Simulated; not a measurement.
## Sn$_{4}$HO$_{8}$ (charge +1): geometry relaxation (part 3 of 3)

Continued. System: Sn$_{4}$HO$_{8}$ (defect cell, 13 atoms in the cell, total charge +1). Method: DFT PBE, scalar-relativistic, plane waves, PAW, no spin polarisation; cutoff 420 eV, 3×3×3 k-mesh, Gaussian smearing of 0.02 eV. The structure derives from a Materials Project entry. It belongs to a series of runs on one base structure; here: H interstitial, charge +1, atoms relaxed.

Geometry of the input (Å; fractional positions):
```
-4.8265  0.0000  3.2382
4.8265  0.0000  3.2382
0.0000  4.8284  -3.2382
Sn 0.2500  0.7500  0.5000
Sn 0.7500  0.2500  0.5000
Sn 0.0000  0.0000  0.0000
Sn 0.5000  0.5000  0.0000
O  0.0001  0.3066  0.3067
O  0.5001  0.8066  0.3067
O  0.9434  0.7499  0.1933
O  0.4434  0.2499  0.1933
O  0.5566  0.7501  0.8067
O  0.0566  0.2501  0.8067
O  0.9999  0.6934  0.6933
O  0.4999  0.1934  0.6933
H  0.3318  0.4946  0.3269
```

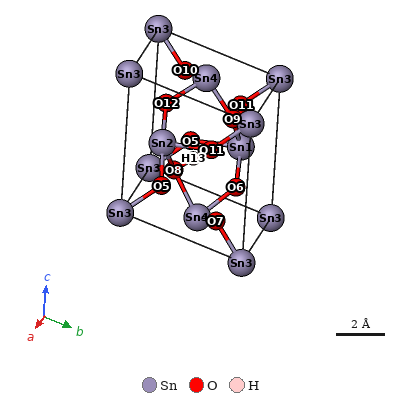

**Figure 1.** The geometry at step 5 of the log (ball-and-stick view of the cell of the calculation, seen slightly off an axis; atoms are numbered from 1 in the order of the input).

## Output, continued
```
  k-point 2: bands = ["-11.9695", "-11.8550", "-11.7525", "-11.5508", "-11.4803", "-11.3381", "-11.2612", "-11.2286", "-11.1168", "-11.0970", "-11.0937", "-11.0709", "-11.0446", "-11.0292", "-11.0123", "-11.0066", "-10.9957", "-10.8876", "-10.8490", "-10.8313", "-10.1520", "-8.9800", "-8.3168", "-7.9562", "-7.7214", "-7.4287", "-6.7346", "-6.6740", "1.2885", "1.6638", "2.0305", "2.5898", "4.0885", "4.5380", "4.7706", "4.9134", "5.0229", "5.3590", "5.4404", "5.8345", "6.0348", "6.3835", "6.7313", "7.0133", "7.3989", "7.5725", "7.7189", "7.8326", "8.0283", "8.2004", "8.2794", "8.3802", "11.6711", "13.4557", "13.7951", "14.4775", "16.0677", "16.3101", "16.9407", "17.4056", "17.8620", "18.3085", "18.8158", "19.1834", "19.5528"]
  k-point 13: bands = ["-12.0541", "-11.9210", "-11.8321", "-11.6320", "-11.3939", "-11.2302", "-11.2270", "-11.2072", "-11.1210", "-11.0653", "-11.0584", "-11.0477", "-11.0319", "-11.0221", "-11.0203", "-11.0062", "-10.9751", "-10.8682", "-10.8286", "-10.8281", "-10.0766", "-8.8196", "-8.3462", "-8.1570", "-7.9899", "-7.3296", "-6.9990", "-6.4912", "1.6939", "2.1592", "2.2354", "2.5275", "3.9074", "4.1540", "4.4603", "4.6411", "4.9272", "5.6152", "5.6507", "6.0664", "6.2226", "6.3354", "6.7660", "7.0800", "7.1846", "7.4916", "7.5111", "7.7216", "7.8036", "7.9661", "8.0529", "8.2459", "12.4621", "13.2831", "14.2099", "14.4401", "15.6740", "15.8733", "16.7853", "17.7063", "18.5650", "18.7989", "18.9885", "19.2973", "19.5058"]
--- Relaxed structure (9 steps of the walk, 9 accepted, 0 SCFs on fresh bases) ---
  F+E_penalty+E_count = -28662.52953860 eV   max|allowed force component| = 4.469e-3 eV/Å
  atoms:
    - { symbol: Sn, position: [0.22650753432755336, 0.7602490699354025, 0.48678906312027986] }
    - { symbol: Sn, position: [0.7601072591194055, 0.24661884961318412, 0.5067585161161825] }
    - { symbol: Sn, position: [-0.02661756172708913, -0.0054290926186127825, -0.01681320934810502] }
    - { symbol: Sn, position: [0.4885835872340605, 0.5097717434552975, -0.016812521598706755] }
    - { symbol: O, position: [-0.032130366684385035, 0.3082999460251172, 0.2787747520131615] }
    - { symbol: O, position: [0.47044257509565246, 0.8108728709838638, 0.27877512433955437] }
    - { symbol: O, position: [0.9247575109388619, 0.7740302225210595, 0.1988201308925416] }
    - { symbol: O, position: [0.442879310267814, 0.3024196392037337, 0.24533203922762511] }
    - { symbol: O, position: [0.5338963890271243, 0.7131068591157554, 0.7470363760170211] }
    - { symbol: O, position: [0.05893862342495543, 0.23121702068386413, 0.790188236725034] }
    - { symbol: O, position: [1.0117330907398503, 0.696772147118572, 0.7098175976249942] }
    - { symbol: O, position: [0.5130132179487074, 0.19805215527314718, 0.7098180504498329] }
    - { symbol: H, position: [0.4597317520874895, 0.4486016882896163, 0.4083679588205848] }
```

## Trajectory as extended XYZ (Å, eV, eV/Å), 9 frames, from step=1 to step=9
```
13
Lattice="-4.8265 0.0000 3.2382 4.8265 0.0000 3.2382 0.0000 4.8284 -3.2382" Properties=species:S:1:pos:R:3:forces:R:3 step=1 energy=-28658.95672
Sn    2.4133    2.4142    1.6191    3.7347   2.0297   0.0060
Sn   -2.4133    2.4142    1.6191    0.3370   1.8403  -0.0045
Sn    0.0000    0.0000    0.0000   -0.4766  -1.3044  -1.0546
Sn    0.0000    0.0000    3.2382   -0.4724  -1.2985   1.0526
O     1.4793    1.4807    0.0000   -0.7691  -0.5215   0.9615
O     1.4793    1.4807    3.2382   -0.7638  -0.5195  -0.9527
O    -0.9339    0.9335    4.8572    0.0304   0.0278   0.0003
O    -0.9339    0.9335    1.6191    1.1002   0.6480  -0.0009
O     0.9339    3.8949    1.6191    0.0934  -0.1795   0.0000
O     0.9339    3.8949   -1.6191   -0.0916   0.2245  -0.0002
O    -1.4793    3.3477    3.2382   -0.1329  -0.1993  -0.0231
O    -1.4793    3.3477    0.0000   -0.1317  -0.1980   0.0231
H     0.7855    1.5782    1.6177   -2.4572  -0.5491  -0.0075
13
Lattice="-4.8265 0.0000 3.2382 4.8265 0.0000 3.2382 0.0000 4.8284 -3.2382" Properties=species:S:1:pos:R:3:forces:R:3 step=2 energy=-28660.11849
Sn    2.5330    2.4615    1.6193    0.8622  -0.0721   0.0025
Sn   -2.4326    2.4384    1.6191   -0.7704   0.2907  -0.0029
Sn   -0.0031   -0.0516   -0.0324    0.4513  -0.3107  -0.3061
Sn   -0.0028   -0.0512    3.2705    0.4533  -0.3063   0.3043
O     1.4511    1.4784    0.0682   -0.1066   0.0321   0.3343
O     1.4515    1.4784    3.1703   -0.0985   0.0336  -0.3198
O    -0.9056    0.9250    4.8573    0.0957  -0.0307   0.0004
O    -0.8614    0.9841    1.6190    1.5719   0.8625  -0.0015
O     0.9761    3.8561    1.6191   -0.0713   0.0914   0.0006
O     0.9177    3.9059   -1.6191   -0.0401  -0.2547   0.0000
O    -1.4671    3.3370    3.2047   -0.0055   0.0359   0.0824
O    -1.4669    3.3372    0.0336   -0.0053   0.0365  -0.0828
H     0.5956    1.6208    1.6171   -2.3360  -0.4090  -0.0113
13
Lattice="-4.8265 0.0000 3.2382 4.8265 0.0000 3.2382 0.0000 4.8284 -3.2382" Properties=species:S:1:pos:R:3:forces:R:3 step=3 energy=-28661.06781
Sn    2.5778    2.4633    1.6195   -0.4035  -0.8126   0.0003
Sn   -2.4449    2.4469    1.6192   -1.2249  -0.2831  -0.0011
Sn    0.0152   -0.0727   -0.0448    0.8523  -0.0862  -0.3241
Sn    0.0156   -0.0721    3.2829    0.8529  -0.0816   0.3214
O     1.4438    1.4811    0.0922    0.4833   0.2135  -0.5103
O     1.4446    1.4810    3.1471    0.4881   0.2140   0.5202
O    -0.8861    0.9154    4.8573    0.0808  -0.0391   0.0001
O    -0.7567    1.0600    1.6189    2.4304   1.2059  -0.0047
O     0.9952    3.8411    1.6191   -0.0437   0.1566   0.0010
O     0.9078    3.8915   -1.6191   -0.1520  -0.2160   0.0006
O    -1.4640    3.3399    3.1999    0.0889   0.2024   0.0630
O    -1.4636    3.3403    0.0386    0.0894   0.2039  -0.0631
H     0.4007    1.6045    1.6161   -3.5411  -0.6786  -0.0032
13
Lattice="-4.8265 0.0000 3.2382 4.8265 0.0000 3.2382 0.0000 4.8284 -3.2382" Properties=species:S:1:pos:R:3:forces:R:3 step=4 energy=-28661.95069
Sn    2.5890    2.4437    1.6196   -0.6701  -0.8282  -0.0026
Sn   -2.4651    2.4479    1.6192   -0.9422  -0.4046   0.0039
Sn    0.0457   -0.0827   -0.0567    0.7260  -0.0440  -0.1515
Sn    0.0462   -0.0818    3.2946    0.7243  -0.0410   0.1491
O     1.4577    1.4835    0.0818    0.7267   0.1854  -0.8735
O     1.4589    1.4835    3.1580    0.7225   0.1837   0.8695
O    -0.8709    0.9069    4.8573    0.1010  -0.0501  -0.0005
O    -0.6645    1.1215    1.6187   -1.1101  -0.6071   0.0033
O     1.0111    3.8330    1.6190    0.0443   0.0914   0.0006
O     0.8971    3.8788   -1.6191   -0.1952  -0.0870   0.0009
O    -1.4609    3.3462    3.2009    0.1154   0.2566   0.0599
O    -1.4605    3.3468    0.0377    0.1151   0.2577  -0.0599
H     0.2017    1.5927    1.6156   -0.3577   1.0870   0.0006
13
Lattice="-4.8265 0.0000 3.2382 4.8265 0.0000 3.2382 0.0000 4.8284 -3.2382" Properties=species:S:1:pos:R:3:forces:R:3 step=5 energy=-28662.34353
Sn    2.5865    2.4031    1.6195   -0.2732  -0.4934  -0.0009
Sn   -2.4805    2.4610    1.6194   -0.2612  -0.3267   0.0029
Sn    0.0849   -0.0888   -0.0664    0.2494   0.1346   0.2604
Sn    0.0853   -0.0879    3.3044    0.2474   0.1347  -0.2598
O     1.5137    1.4654    0.0294    0.2135   0.0113  -0.1894
O     1.5148    1.4652    3.2101    0.2105   0.0100   0.1843
O    -0.8465    0.8946    4.8573    0.1106  -0.0179   0.0000
O    -0.7310    1.0845    1.6188    0.0261   0.2036  -0.0018
O     1.0407    3.8213    1.6190   -0.0708  -0.1900   0.0001
O     0.8824    3.8724   -1.6190   -0.0639   0.0161  -0.0001
O    -1.4551    3.3583    3.2100    0.1158   0.1174  -0.0305
O    -1.4548    3.3588    0.0286    0.1151   0.1171   0.0307
H     0.0451    1.7121    1.6158   -0.6191   0.2824   0.0041
13
Lattice="-4.8265 0.0000 3.2382 4.8265 0.0000 3.2382 0.0000 4.8284 -3.2382" Properties=species:S:1:pos:R:3:forces:R:3 step=6 energy=-28662.47962
Sn    2.5863    2.3684    1.6193   -0.1803  -0.1998  -0.0008
Sn   -2.4862    2.4450    1.6192   -0.0697  -0.1518   0.0015
Sn    0.0949   -0.0893   -0.0547    0.1584   0.1420   0.1003
Sn    0.0951   -0.0888    3.2927    0.1572   0.1409  -0.0995
O     1.5686    1.4133    0.0111    0.0979  -0.0371  -0.0739
O     1.5691    1.4132    3.2275    0.0964  -0.0374   0.0711
O    -0.8030    0.9026    4.8572    0.0653   0.0348   0.0000
O    -0.7058    1.1423    1.6188   -0.0135   0.1105  -0.0011
O     0.9847    3.7410    1.6190   -0.0990  -0.2259   0.0001
O     0.8629    3.8386   -1.6191   -0.1063   0.1128  -0.0001
O    -1.4686    3.3711    3.2182    0.0439   0.0985   0.0013
O    -1.4685    3.3714    0.0201    0.0436   0.0982  -0.0011
H    -0.0442    1.8910    1.6174   -0.1934  -0.0865   0.0024
13
Lattice="-4.8265 0.0000 3.2382 4.8265 0.0000 3.2382 0.0000 4.8284 -3.2382" Properties=species:S:1:pos:R:3:forces:R:3 step=7 energy=-28662.52613
Sn    2.5831    2.3483    1.6190   -0.1086   0.0319   0.0000
Sn   -2.4826    2.4507    1.6190    0.1329  -0.0313  -0.0001
Sn    0.1062   -0.0806   -0.0507   -0.0269  -0.0147   0.0289
Sn    0.1062   -0.0806    3.2887   -0.0268  -0.0147  -0.0288
O     1.6344    1.3542   -0.0106    0.0255  -0.0152   0.0167
O     1.6344    1.3542    3.2486    0.0255  -0.0150  -0.0168
O    -0.7374    0.9482    4.8572    0.0377  -0.0063   0.0000
O    -0.6888    1.1856    1.6189    0.1153  -0.0084   0.0002
O     0.8648    3.5959    1.6189   -0.0018   0.1097   0.0002
O     0.8445    3.8273   -1.6192   -0.0416   0.0267  -0.0002
O    -1.5081    3.4210    3.2365   -0.0519  -0.0030  -0.0129
O    -1.5081    3.4210    0.0015   -0.0520  -0.0029   0.0127
H    -0.0630    1.9749    1.6189   -0.0266  -0.0567   0.0001
13
Lattice="-4.8265 0.0000 3.2382 4.8265 0.0000 3.2382 0.0000 4.8284 -3.2382" Properties=species:S:1:pos:R:3:forces:R:3 step=8 energy=-28662.52942
Sn    2.5774    2.3505    1.6190   -0.0318  -0.0005   0.0000
Sn   -2.4778    2.4460    1.6190   -0.0043   0.0166   0.0000
Sn    0.1022   -0.0808   -0.0490    0.0106  -0.0144  -0.0071
Sn    0.1022   -0.0808    3.2869    0.0106  -0.0144   0.0070
O     1.6409    1.3473   -0.0088    0.0107   0.0018   0.0075
O     1.6409    1.3473    3.2468    0.0107   0.0018  -0.0075
O    -0.7310    0.9572    4.8571    0.0105  -0.0035   0.0000
O    -0.6784    1.1853    1.6190   -0.0001  -0.0178   0.0001
O     0.8666    3.6080    1.6190   -0.0054   0.0058   0.0000
O     0.8336    3.8153   -1.6192   -0.0114   0.0181   0.0000
O    -1.5180    3.4259    3.2348   -0.0063  -0.0002  -0.0114
O    -1.5180    3.4259    0.0032   -0.0063  -0.0002   0.0114
H    -0.0551    1.9729    1.6190    0.0136   0.0073   0.0000
13
Lattice="-4.8265 0.0000 3.2382 4.8265 0.0000 3.2382 0.0000 4.8284 -3.2382" Properties=species:S:1:pos:R:3:forces:R:3 step=9 energy=-28662.52954
Sn    2.5761    2.3504    1.6190   -0.0015   0.0006   0.0000
Sn   -2.4784    2.4468    1.6190    0.0017   0.0018   0.0000
Sn    0.1023   -0.0812   -0.0493   -0.0010   0.0002   0.0000
Sn    0.1023   -0.0812    3.2873   -0.0010   0.0002   0.0000
O     1.6431    1.3460   -0.0084   -0.0009  -0.0012   0.0010
O     1.6431    1.3460    3.2464   -0.0009  -0.0012  -0.0010
O    -0.7275    0.9600    4.8571   -0.0001  -0.0003   0.0000
O    -0.6779    1.1846    1.6190    0.0004  -0.0045   0.0000
O     0.8650    3.6070    1.6190    0.0009   0.0009   0.0000
O     0.8315    3.8153   -1.6192    0.0030  -0.0011   0.0000
O    -1.5202    3.4273    3.2339   -0.0004   0.0002   0.0004
O    -1.5202    3.4273    0.0040   -0.0004   0.0002  -0.0004
H    -0.0537    1.9718    1.6190    0.0003   0.0044   0.0000
```

## Key numbers

```tsv
quantity	value
outcome	converged
electrons treated	104
free energy	−28662.5295 eV
Fermi energy	9.059 eV
gap on the k-point mesh	1.03 eV
final volume	150.93 Å³
largest force (length of the vector) at the end	0.004 eV/Å
wall time	51 s (CPU time 3.3 min)
peak memory	0.59 GiB
```

## Remarks

The cell is charged and computed with a neutralising background, so its energy and pressure depend on the cell and aren't those of a real crystal.
